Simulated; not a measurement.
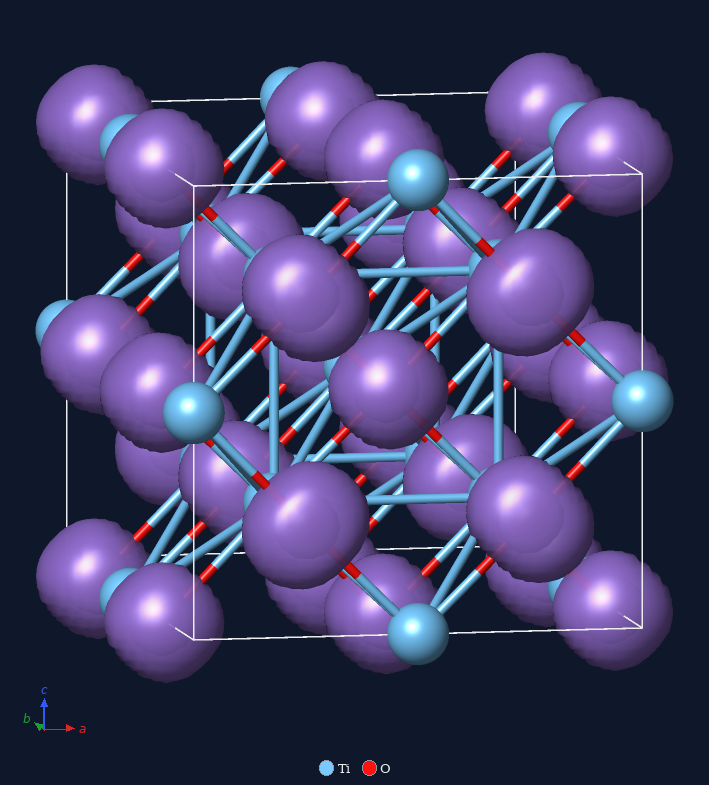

The picture shows: Ti3O4. Isosurface of the electron localisation function at 0.75 (purple), seen slightly off an axis. Only the valence region is drawn (cores and ρ < 0.01 e/Å³ removed). Sticks mark near contacts.

Space group Fmm2; a structure from a database of computed crystals, not necessarily the ambient phase; changed on purpose from its base cell (all O atoms moved +0.025 Å, as atom 4 along Cartesian [1 1 0]); not relaxed (largest force 0.3 eV/Å); computed without spin polarisation.

Level of theory: DFT PBEsol, scalar-relativistic, plane waves, PAW.

```yaml
crystal:
  lattice:
    - [4.10007, -4.10007, 0.00000]
    - [0.00000, 0.00000, 8.09774]
    - [-4.10007, -4.10007, 0.00000]
  atoms:
    - { symbol: Ti, position: [0.25000, 0.25000, 0.75000] }
    - { symbol: Ti, position: [0.75000, 0.75000, 0.75000] }
    - { symbol: Ti, position: [0.75000, 0.25000, 0.25000] }
    - { symbol: Ti, position: [0.25000, 0.75000, 0.25000] }
    - { symbol: Ti, position: [0.00000, 0.00000, 0.50000] }
    - { symbol: Ti, position: [0.50000, 0.50000, 0.50000] }
    - { symbol: Ti, position: [0.50000, 0.00000, 0.00000] }
    - { symbol: Ti, position: [0.00000, 0.50000, 0.00000] }
    - { symbol: Ti, position: [0.75000, 0.25000, 0.75000] }
    - { symbol: Ti, position: [0.25000, 0.75000, 0.75000] }
    - { symbol: Ti, position: [0.25000, 0.25000, 0.25000] }
    - { symbol: Ti, position: [0.75000, 0.75000, 0.25000] }
    - { symbol: O, position: [0.25000, 0.00000, 0.74569] }
    - { symbol: O, position: [0.75000, 0.50000, 0.74569] }
    - { symbol: O, position: [0.75000, 0.00000, 0.24569] }
    - { symbol: O, position: [0.25000, 0.50000, 0.24569] }
    - { symbol: O, position: [0.00000, 0.24269, 0.99569] }
    - { symbol: O, position: [0.50000, 0.74269, 0.99569] }
    - { symbol: O, position: [0.50000, 0.24269, 0.49569] }
    - { symbol: O, position: [0.00000, 0.74269, 0.49569] }
    - { symbol: O, position: [0.75000, 0.00000, 0.74569] }
    - { symbol: O, position: [0.25000, 0.50000, 0.74569] }
    - { symbol: O, position: [0.25000, 0.00000, 0.24569] }
    - { symbol: O, position: [0.75000, 0.50000, 0.24569] }
    - { symbol: O, position: [0.50000, 0.25731, 0.99569] }
    - { symbol: O, position: [0.00000, 0.75731, 0.99569] }
    - { symbol: O, position: [0.00000, 0.25731, 0.49569] }
    - { symbol: O, position: [0.50000, 0.75731, 0.49569] }
```

**Where are the electrons localised?**

The surface consists of 16 regions wrapped around O (the valence shell of each), counted in one cell of 28 atoms. Regions shared between cells count once. Along the contacts the grid gives the following. Ti–O (2.02 Å): the ELF peaks at about 0.80 in the valence shell of O, 0.6 Å from its nucleus, and is about 0.15 at the midpoint: no localised pair shows between them. Ti–Ti (2.88 Å): the ELF is about 0.15 at the midpoint: no shared electron pair shows on this line.

**Does the calculation give a band gap?**

It has no gap at the Fermi level in this calculation; for some compounds with open d or f shells that is a failure of the functional, or of the magnetic order tried, and not a property.

Cost: the PBEsol single point behind this (7 atoms in its input) needed 2.2 min of wall time on 2 threads of Intel Xeon at 2.5 GHz (Skylake/Cascade Lake), with a peak memory of 1 GiB. The command was `dft run input.yaml --threads 2 --pin off --max-ram 5120MiB --backend cpu --events-out ev --progress --plain --runs-dir out`. The host was shared, so the time is rough. The program was a development build.
